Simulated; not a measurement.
# Calculations on AgPt

Part 1: Relaxation

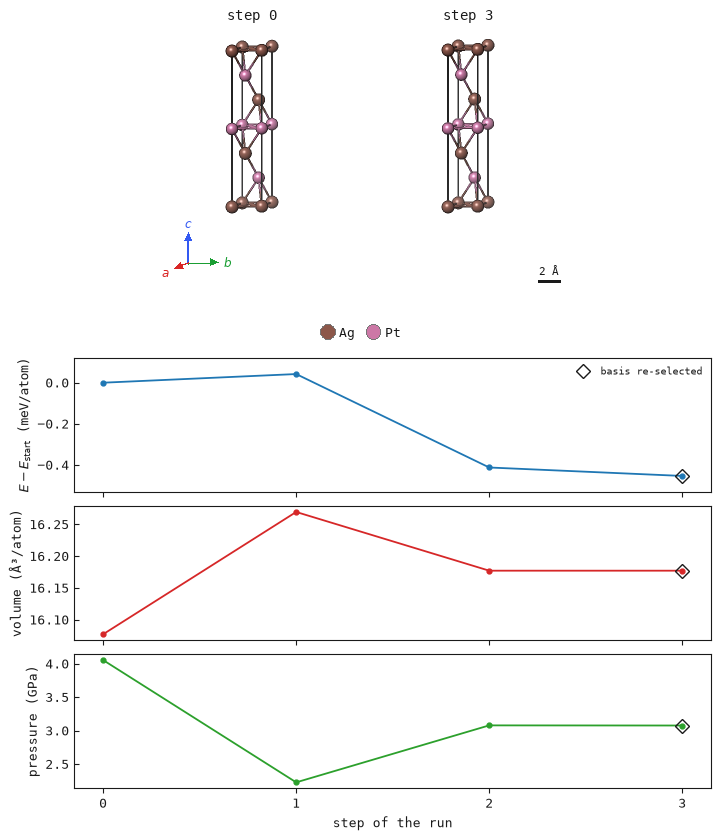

First and last geometry of a relaxation of solid AgPt (set up in R-3m), with the history of the run. A ball-and-stick model of the cell of the calculation, seen slightly off an axis.

Case: biaxial strain in the a-b plane of -1.5 %; c and atoms relaxed.

Computed with DFT PBE, scalar-relativistic, plane waves, PAW. Set-up: plane-wave cutoff 420 eV; k-point mesh 15 × 15 × 4; occupations gaussian; smearing width 0.1 eV; no spin polarisation; cell relaxed at fixed a, b, gamma; force threshold 0.008 eV/Å; at most 40 steps.

### What do the curves and the structures tell?

It converged. No atom moves by more than 0.005 Å relative to the cell. The volume changes by +0.6 %, with a = b unchanged at 2.772 Å, c 14.494 → 14.584 Å (+0.6 %). Among the contacts that change: Ag–Pt 2.898 → 2.910 Å. The space group stays R-3m (No. 166). After 2 accepted moves (3 points after the start) the energy has fallen by 0.5 meV per atom. All forces vanish by symmetry, so only the cell relaxes. The pressure goes from 4.05 to 3.08 GPa. The SCF was repeated once at an unchanged geometry on a basis and grid sized afresh for the cell, which shifted the energy by less than 0.05 meV per atom at most. The run took roughly 60 core-seconds on a shared host.

```json
{"step": "0", "E − E(0), meV/atom": "0.00", "pressure, GPa": "4.05", "volume, Å³/atom": "16.077", "note": ""}
{"step": "1", "E − E(0), meV/atom": "0.04", "pressure, GPa": "2.23", "volume, Å³/atom": "16.269", "note": ""}
{"step": "2", "E − E(0), meV/atom": "-0.41", "pressure, GPa": "3.08", "volume, Å³/atom": "16.177", "note": ""}
{"step": "3", "E − E(0), meV/atom": "-0.45", "pressure, GPa": "3.08", "volume, Å³/atom": "16.177", "note": "same geometry, new basis"}
```

Part 2: Relaxation

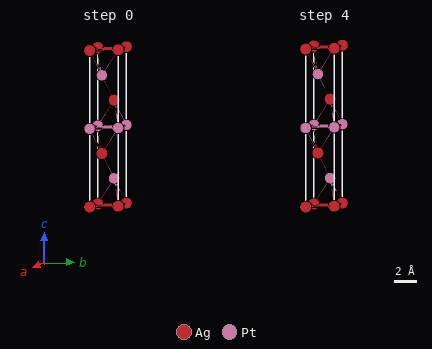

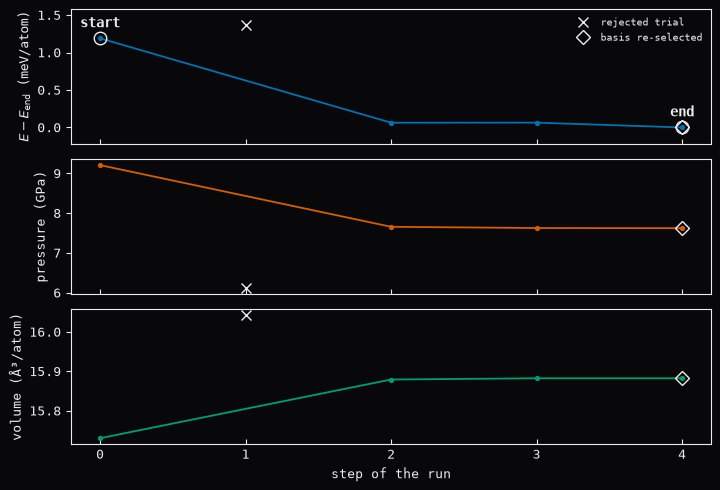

First and last geometry of a relaxation of crystalline AgPt (set up in R-3m), with the history of the run. Style: ball-and-stick. Shown: the cell of the calculation, slightly off an axis.

Case: biaxial strain in the a-b plane of -3.0 %; c and atoms relaxed.

All numbers below come from an electronic-structure code, DFT PBE, scalar-relativistic, plane waves, PAW. (plane-wave cutoff 420 eV; k-point mesh 15 × 15 × 4; occupations gaussian; smearing width 0.1 eV; no spin polarisation; cell relaxed at fixed a, b, gamma; force threshold 0.008 eV/Å; at most 40 steps)

> Did the run converge, and what did it change?

It converged. The atoms keep their places relative to the cell (all moves are under 0.005 Å). The drawn cell changes as follows: a = b unchanged at 2.730 Å, c 14.624 → 14.765 Å (+1.0 %); the volume changes by +1.0 %. Some distances before and after: Ag–Pt 2.902 → 2.922 Å. The space group stays R-3m (No. 166). The energy falls by 1.2 meV per atom in 2 accepted moves (4 points after the start). All forces vanish by symmetry, so only the cell relaxes. The pressure goes from 9.21 to 7.62 GPa. The line search rejected the trial step at point 1 of the run, counted from 0. At 1 point the geometry stayed and the basis and grid were re-selected for the new cell (energy shift of 0.1 meV per atom at most each time). The run took about 80 core-seconds on a shared host.

Part 3: Series

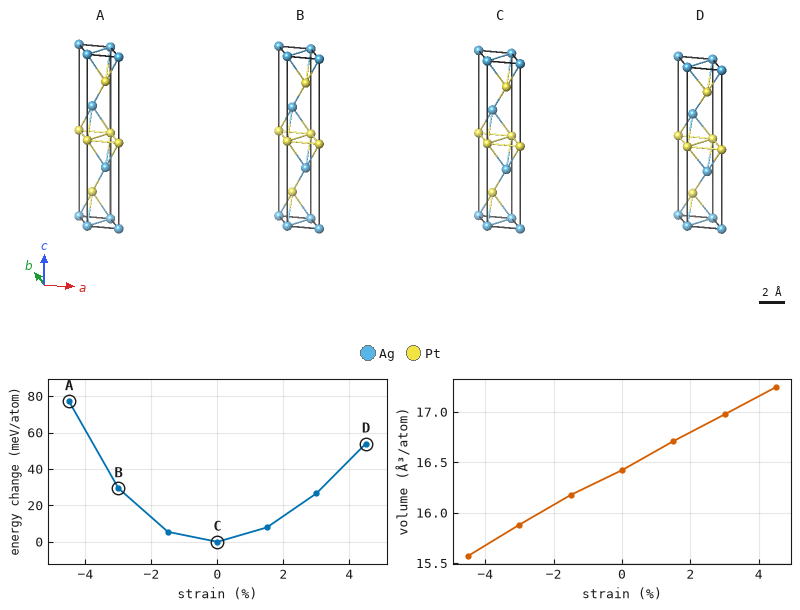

Members of a series of calculations on crystalline AgPt (set up in R-3m), marked on the first curve. The picture is a ball-and-stick view of the cell of the calculation, seen slightly off an axis.

These are results of DFT PBE, scalar-relativistic, plane waves, PAW, not measurements. Settings: plane-wave cutoff 420 eV; k-point mesh 15 × 15 × 4; occupations gaussian; smearing width 0.1 eV; no spin polarisation.

> Which kind of strain is it, and how does the structure respond?

Biaxial strain in the a–b plane, c and atoms relaxed. A (strain −4.5 %): energy change 77.2 meV/atom, volume 15.57 Å³ per atom. B (strain −3.0 %): energy change 29.4 meV/atom, volume 15.88 Å³ per atom. C (strain 0.0 %): energy change 0.0 meV/atom, volume 16.42 Å³ per atom. D (strain 4.5 %): energy change 53.9 meV/atom, volume 17.25 Å³ per atom. The rest compares A with D. The volume changes by +10.7 %, with a = b 2.688 → 2.941 Å (+9.4 %), c 14.936 → 13.814 Å (−7.5 %). Near-neighbour distances before and after: Pt–Pt 2.688 → 2.941 Å, Ag–Ag 2.688 → 2.941 Å, Ag–Pt 2.933 → 2.861 Å.
